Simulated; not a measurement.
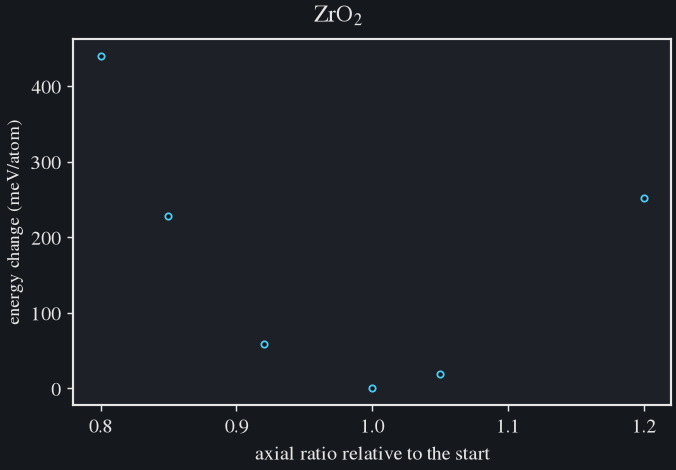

The picture above shows the energy change against relative axial ratio for ZrO₂, space group P4_2/nmc (No. 137).

Structure:
```
CELL_PARAMETERS angstrom
3.60145 0.00000 0.00000
0.00000 3.60145 0.00000
0.00000 0.00000 5.22811
ATOMIC_POSITIONS crystal
Zr 0.00000 0.00000 0.00000
Zr 0.50000 0.50000 0.50000
O 0.00000 0.50000 0.19678
O 0.00000 0.50000 0.69678
O 0.50000 0.00000 0.30322
O 0.50000 0.00000 0.80322
```

Method: deformation of a crystal at fixed volume, lengths along the axis scaled against those across it, fractional coordinates fixed, by plane-wave density functional theory with PAW datasets, free energies less that of the undisturbed cell; scalar-relativistic. Level: r2SCAN, no spin polarisation.

wave cutoff 500 eV; k mesh 8×8×6; occupations Gaussian; smearing width 0.05 eV; k shift (0, 0, 0) (mesh steps); start relaxed; path tetragonal; axis direction (0, 0, 1) (Cartesian unit vector).

The points at relative axial ratio 0.96 and 1.10 are left out of the plot. What values does the calculation give there?

```json
{"axial ratio relative to the start": "0.96", "energy change (meV/atom)": "14"}
{"axial ratio relative to the start": "1.10", "energy change (meV/atom)": "71"}
```

Caveats: the atomic fractions, and in a volume scan the shape, are frozen while scaling, which makes layered, chain and framework solids too stiff.

Timing: 8 of the runs behind this (r2SCAN single point; inputs of 6 atoms) took 26 to 35 s of wall time each (median 29 s), on one thread of Intel Xeon at 2.5 GHz (Skylake/Cascade Lake). Launch command: `dft run input.yaml --threads 1 --pin off --max-ram 2560MiB --backend cpu --events-out ev --progress --plain --runs-dir out`. The hosts were shared, so the times are rough. The program was a development build.
